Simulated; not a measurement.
## Run report: CaH2O2, single-point calculation

CaH2O2 (P-3m1, 5 atoms in the cell), computed with DFT PBEsol, scalar-relativistic, plane waves, PAW, no spin polarisation.

The structure derives from an entry of the Crystallography Open Database. Figures and captions count atoms from 1; the log counts them from 0 in places.

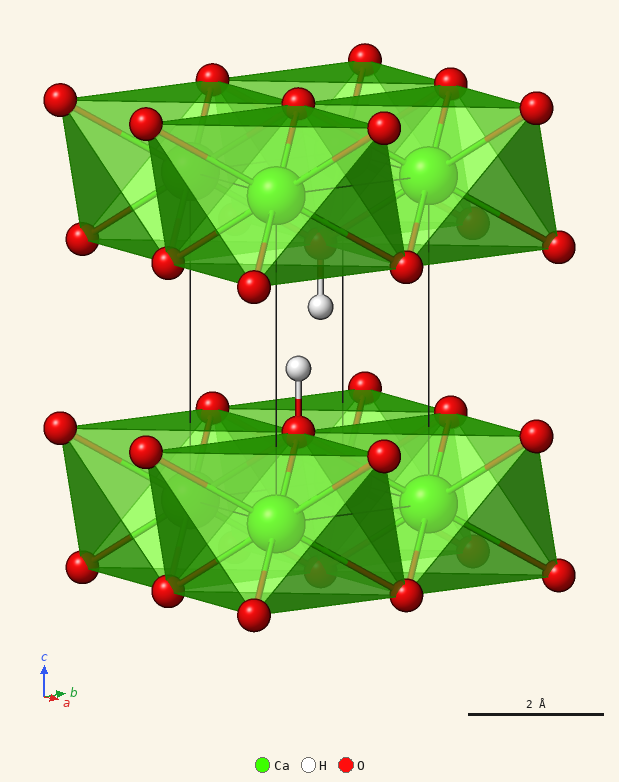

The input geometry (polyhedral view of the cell of the calculation, seen slightly off an axis; polyhedra are completed across the faces of the cell).

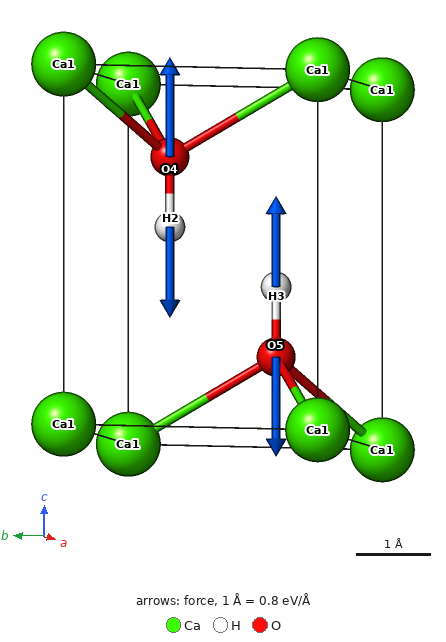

Forces on the atoms as blue arrows (ball-and-stick view of the cell of the calculation, seen at an oblique angle; atoms are numbered from 1 in the order of the input). The largest act on O4, O5 (1.09 eV/Å); H2, H3 (0.99 eV/Å). The geometry is not a stationary point of this energy.

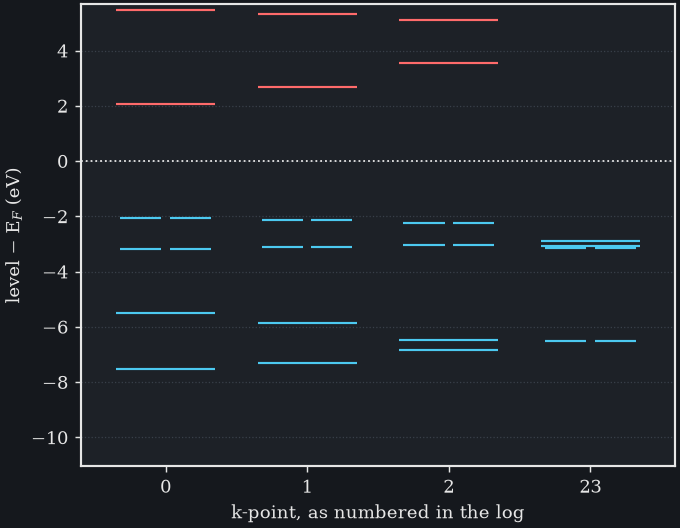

Kohn–Sham levels near the Fermi level (dotted) at the few k-points that the log prints; levels within 0.02 eV of each other stand side by side. Among these points the highest filled and lowest empty levels are 4.10 eV apart, which is the gap on the mesh.

The input and output of the run follow.

The input
```yaml
crystal:
  lattice:
    - [3.589, 0.0, 0.0]
    - [-1.7945, 3.1081651742, 0.0]
    - [0.0, 0.0, 4.911]
  atoms:
    - { symbol: Ca, position: [0.0, 0.0, 0.0] }
    - { symbol: H, position: [0.3333333333, 0.6666666667, 0.5715] }
    - { symbol: H, position: [0.6666666667, 0.3333333333, 0.4285] }
    - { symbol: O, position: [0.3333333333, 0.6666666667, 0.7659] }
    - { symbol: O, position: [0.6666666667, 0.3333333333, 0.2341] }
basis:
  ecutwfc: 420
kpoints:
  mp_grid: { grid: [6, 6, 4] }
hamiltonian:
  xc: pbesol
scf:
  occupations: { method: gaussian, width: 0.1 }
output:
  forces: true
  stress: true
  eigenvalues: true
```

Command:
```bash
dft run input.yaml --threads 2 --pin off --max-ram 5120MiB --backend cpu --events-out ev --progress --plain --runs-dir out
```

The program's output
```
Engine: dft, x86_64-unknown-linux-gnu
Pseudopotentials: kind: paw
Pseudopotential: Ca, paw, valence charge 10, recommended cutoff 420 eV (normal), Ca.paw
Pseudopotential: H, paw, valence charge 1, recommended cutoff 420 eV (normal), H.paw
Pseudopotential: O, paw, valence charge 6, recommended cutoff 420 eV (normal), O.paw
Functional definition: PBEsol
  exchange = pbesol_x
  correlation = pbesol_c
Crystal: 5 atoms, lattice volume = 54.783 Å³
Basis set: ecut = 420 eV, 1055 PW (Γ), exchange–correlation on 48×48×72 points (8 copies of the dense FFT grid, shifted against one another)
Bands: 17, of which v1, the nominal top of the filled ones, is band 12 counted from 1 (11 counted from 0)
Symmetry: 12 space group operations
Space group: P-3m1 (ITA 164), of the structure as read, at distance tolerance 3.8e-5 Å
k-points: 24 of 144
Non-local potential: Ca, projectors of the file, l = 0: 3, l = 1: 2, l = 2: 2
Non-local potential: H, projectors of the file, l = 0: 2, l = 1: 1
Non-local potential: O, projectors of the file, l = 0: 2, l = 1: 2, l = 2: 1
PAW form: soft (Blöchl's): semilocal exchange-correlation on the pseudo side does not see the compensation charge
PAW frozen core: Ca, regenerated for the run's functional, and the local potential with it (the file was generated under x = pbe(κ = 0.804, μ = 0.2195149727645171), c = pbe(β = 0.06672455060314922))
PAW frozen core: O, regenerated for the run's functional, and the local potential with it (the file was generated under x = pbe(κ = 0.804, μ = 0.2195149727645171), c = pbe(β = 0.06672455060314922))
PAW one-centre angular grid: Ca, 110 points (default); XC on 64 Gauss nodes
PAW one-centre angular grid: H, 110 points (default); XC on 64 Gauss nodes
PAW one-centre angular grid: O, 110 points (default); XC on 64 Gauss nodes
Initial density: superposition of atomic densities (neutral atoms: chi_scale 0, normalization atom), corrected by the library's trained network
Initial wavefunctions: pseudopotential atomic-orbital guess
Functional: x = pbesol(κ = 0.804, μ = 0.12345679012345678), c = pbesol(β = 0.046)
SCF iter   1: F=—  HF=-2951.249604 eV  |F-HF|=—  |Δ(HF+E_count)|=         —  Δρ=1.04e-2  dr2=4.71e-2  ethr=1.77e-3  ⟨swp⟩=7.2  Hψ=2634  notcnv=0
preconditioner: auto → none  [insulator: Δε(μ)=3.983 eV  Ē_g=16.885 eV  σ=0.100 eV  W_gap=1.00  n_scr=8 (ndim 8)  ℏωp=23.5 eV  f_vac=0.055  D(μ)=0.00/eV (n_scr^D=0)  ε∞_Penn≈2.9]
SCF iter   2: F=—  HF=-2951.238121 eV  |F-HF|=—  |Δ(HF+E_count)|=   1.15e-2  Δρ=5.90e-3  dr2=1.34e-2  ethr=1.96e-4  ⟨swp⟩=2.0  Hψ=846  notcnv=0  defer=18
SCF iter   3: F=—  HF=-2951.234336 eV  |F-HF|=—  |Δ(HF+E_count)|=   3.78e-3  Δρ=1.47e-3  dr2=6.34e-4  ethr=5.59e-5  ⟨swp⟩=2.0  Hψ=563  notcnv=0
automatic band count: iteration 3 solves 16 bands in place of 17: the levels show a gap, and the empty bands left out lie too high to hold charge; the band table lists the bands solved (type scf.n_extra_bands for more)
SCF iter   4: F=—  HF=-2951.234139 eV  |F-HF|=—  |Δ(HF+E_count)|=   1.98e-4  Δρ=2.75e-4  dr2=4.73e-5  ethr=2.64e-6  ⟨swp⟩=3.2  Hψ=771  notcnv=0
SCF iter   5: F=—  HF=-2951.234145 eV  |F-HF|=—  |Δ(HF+E_count)|=   5.93e-6  Δρ=9.33e-5  dr2=1.48e-6  ethr=1.97e-7  ⟨swp⟩=2.2  Hψ=560  notcnv=0
SCF iter   6: F=—  HF=-2951.234147 eV  |F-HF|=—  |Δ(HF+E_count)|=   2.05e-6  Δρ=2.51e-5  dr2=1.52e-7  ethr=6.17e-9  ⟨swp⟩=2.5  Hψ=635  notcnv=0
SCF iter   7: F=-2951.234147 eV  HF=-2951.234147 eV  |F-HF|=7.42e-10  |Δ(HF+E_count)|=   2.77e-7  Δρ=4.75e-6  dr2=9.93e-9  ethr=4.17e-10  ⟨swp⟩=5.9  Hψ=1807  notcnv=0
SCF 1 converged in 7 iterations: F = -2951.234147 eV  dr2 = 9.93e-9
  greatest PAW one-centre occupation: 0.996 electrons in one spin orbital (limit 2), on the Ca atom at site 0 (counted from 0), in its partial waves of l = 0
SCF converged after 7 iterations
Free energy (F): -2951.234147 eV
Harris-Foulkes:  -2951.234147 eV  (|F-HF|=7.42e-10)
Internal energy: -2951.234147 eV  (E = F + TS)
E sigma→0 (E₀):  -2951.234147 eV
Fermi energy:    4.818620 eV
--- Per-component energies (eV) ---
  E_band       = -208.077550
  E_kinetic    = 657.602860
  E_local      = -1671.920627  (includes V_loc(G=0)·N_el)
  E_nonlocal   = 164.980069
  E_hartree    = 580.398065
  E_xc         = -299.786217
  E_vxc        = -380.988288  (∫ρ·V_xc dr)
  E_paw        = -1143.405371  (= ΣΔE_a)
  E_vpaw       = -138.552057  (= ΣTr[D̂ρ^β])
  E_aug_tail   = 0.002477  (compensation charges beyond the density's cutoff)
  E_ewald      = -1239.294773
  E_core_change = 0.189370  (= ΣΔE_core)
  E_smearing   = -0.000000  (= −TS)
  E_closure    = -0.000000  (closes the sum)
  Σ components = -2951.234147   (vs F -2951.234147, Δ=0.00e0)
--- Forces (eV/Å), atoms counted from 1 ---
  atom   1  Ca    -0.00000000    -0.00000000     0.00000000
  atom   2  H     -0.00000000     0.00000000    -0.99480018
  atom   3  H      0.00000000    -0.00000000     0.99480018
  atom   4  O      0.00000000    -0.00000000     1.09063700
  atom   5  O     -0.00000000     0.00000000    -1.09063700
  max |Σ_I F_I| component: 2.71e-20 eV/Å
--- Stress (GPa, compression-positive) ---
       -1.627614      -0.000000       0.000000
       -0.000000      -1.627614       0.000000
        0.000000      -0.000000       3.845663
  P = ⅓ Tr σ = 0.1968 GPa (1.968 kbar)
--- Band table (eV; the first three rows and the last of 24) ---
  k-point 0: bands = ["-34.1257", "-15.7708", "-15.1163", "-15.1163", "-14.5544", "-13.3712", "-2.7235", "-0.6764", "1.6455", "1.6455", "2.7672", "2.7672", "6.8684", "10.2809", "10.6958", "10.6958"]
  k-point 1: bands = ["-34.1255", "-15.8409", "-15.1161", "-15.1161", "-14.3676", "-13.4969", "-2.4900", "-1.0506", "1.7132", "1.7132", "2.6761", "2.6761", "7.4990", "10.1255", "10.6152", "10.6152"]
  k-point 2: bands = ["-34.1254", "-15.9009", "-15.1159", "-15.1159", "-14.1130", "-13.7005", "-2.0040", "-1.6669", "1.7959", "1.7959", "2.5703", "2.5703", "8.3767", "9.9333", "10.5377", "10.5377"]
  k-point 23: bands = ["-34.0800", "-15.7329", "-15.7329", "-15.2737", "-13.7226", "-13.7226", "-1.6826", "-1.6826", "1.6777", "1.6777", "1.7495", "1.9230", "10.6337", "10.6337", "10.9785", "11.8648"]
```

Summary

```csv
quantity,value
outcome,converged
space group (tolerance 0.01 Å),P-3m1 (164)
electrons treated,24
free energy,−2951.2341 eV
Fermi energy,4.819 eV
gap on the k-point mesh,4.10 eV
pressure,0.20 GPa
largest force (length of the vector),1.091 eV/Å
hardware,"2 threads of Intel Xeon (Granite Rapids), 32 GiB of memory available, shared host"
wall time,0.56 s (CPU time 0.95 s)
peak memory,0.36 GiB
```
